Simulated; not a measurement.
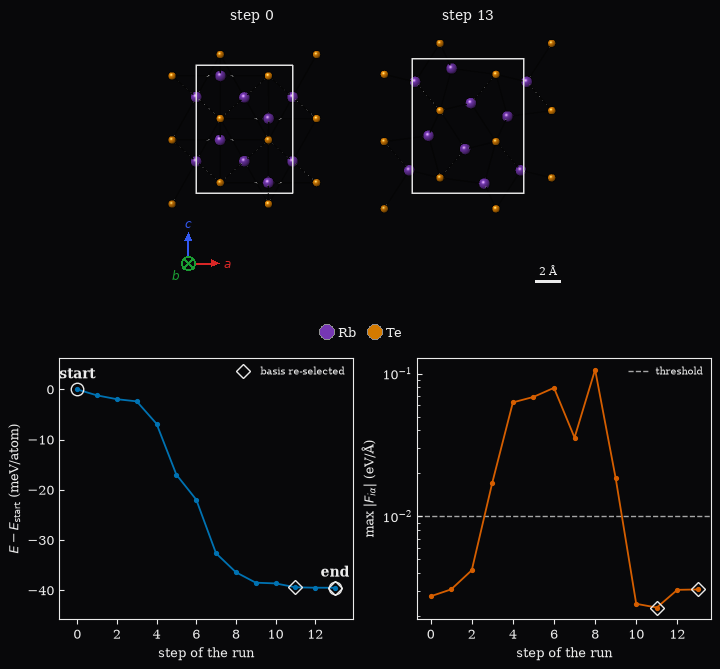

First and last geometry of a relaxation of crystalline Rb₂Te (built on the database_62 type), with the history of the run. The picture is a ball-and-stick view of the cell of the calculation, seen along the b axis.

Case: structure listed in a database for this formula (Pnma, No. 62).

Theory: DFT PBE, scalar-relativistic, plane waves, PAW.

Input file:
```yaml
crystal:
  lattice:
    - [7.95255714, 0.0, 0.0]
    - [0.0, 6.10970365, 0.0]
    - [0.0, 0.0, 10.57119858]
  atoms:
    - { symbol: Rb, position: [0.49966804, 0.75, 0.25122974] }
    - { symbol: Rb, position: [0.50033196, 0.25, 0.74877026] }
    - { symbol: Rb, position: [0.99966804, 0.75, 0.24877026] }
    - { symbol: Rb, position: [0.00033196, 0.25, 0.75122974] }
    - { symbol: Rb, position: [0.25172641, 0.75, 0.91674714] }
    - { symbol: Rb, position: [0.74827359, 0.25, 0.08325286] }
    - { symbol: Rb, position: [0.75172641, 0.75, 0.58325286] }
    - { symbol: Rb, position: [0.24827359, 0.25, 0.41674714] }
    - { symbol: Te, position: [0.25003541, 0.75, 0.58333207] }
    - { symbol: Te, position: [0.74996459, 0.25, 0.41666793] }
    - { symbol: Te, position: [0.75003541, 0.75, 0.91666793] }
    - { symbol: Te, position: [0.24996459, 0.25, 0.08333207] }
basis:
  ecutwfc: 420
kpoints:
  mp_grid: { grid: [4, 6, 4] }
hamiltonian:
  xc: pbe
scf:
  occupations: { method: gaussian, width: 0.02 }
output:
  forces: true
  stress: true
  eigenvalues: true
relax:
  adjacent_minimum: "off"
  f_tol: 0.01
  max_steps: 80
  cell: { stress_tol: 0.05 }
```

Launched with:
```bash
dft run input.yaml --threads 1 --pin off --max-ram 2560MiB --backend cpu --events-out ev --progress --plain --runs-dir out
```

Read the history and describe the run.

Answer. It converged. Over 11 accepted moves (13 points after the start) the energy falls by 39.5 meV per atom. The largest force component goes from 0.0028 to 0.0031 eV/Å. Pressure: 0.40 GPa at the start and 0.00 GPa at the end. The SCF was repeated twice at an unchanged geometry on a basis and grid sized afresh for the cell, which shifted the energy by 0.8 meV per atom at most. The largest moves relative to the cell, 0.95 Å, are those of Rb5, Rb6, Rb7 and Rb8. Rb7 goes roughly along +a. By element the largest moves are Rb 0.95 Å, Te 0.35 Å. The drawn cell changes as follows: a 7.953 → 9.213 Å (+15.8 %), b 6.110 → 5.620 Å (−8.0 %), c 10.571 → 11.096 Å (+5.0 %); the volume changes by +11.9 %. Among the contacts that change: Rb5–Te11 3.990 → 5.575 Å, Rb1–Te11 4.059 → 5.548 Å, Rb5–Te11 (another image) 3.963 → 3.690 Å, Rb1–Te9 4.033 → 3.784 Å. Near contacts open: Rb1–Te11 (4.06 → 5.55 Å), Rb2–Te12 (4.06 → 5.55 Å), Rb3–Te9 (4.06 → 5.55 Å), Rb4–Te10 (4.06 → 5.55 Å). Bond angles that change, for instance: Te10–Rb1–Te12 179.6° → 154.5°, Te9–Rb1–Te10 82.3° → 103.0°, Te9–Rb8–Te10 90.2° → 109.7°. The space group stays Pnma (No. 62). The run took 26 min on 1 thread of Arm Neoverse V1 (shared host), peak memory 1.4 GiB.
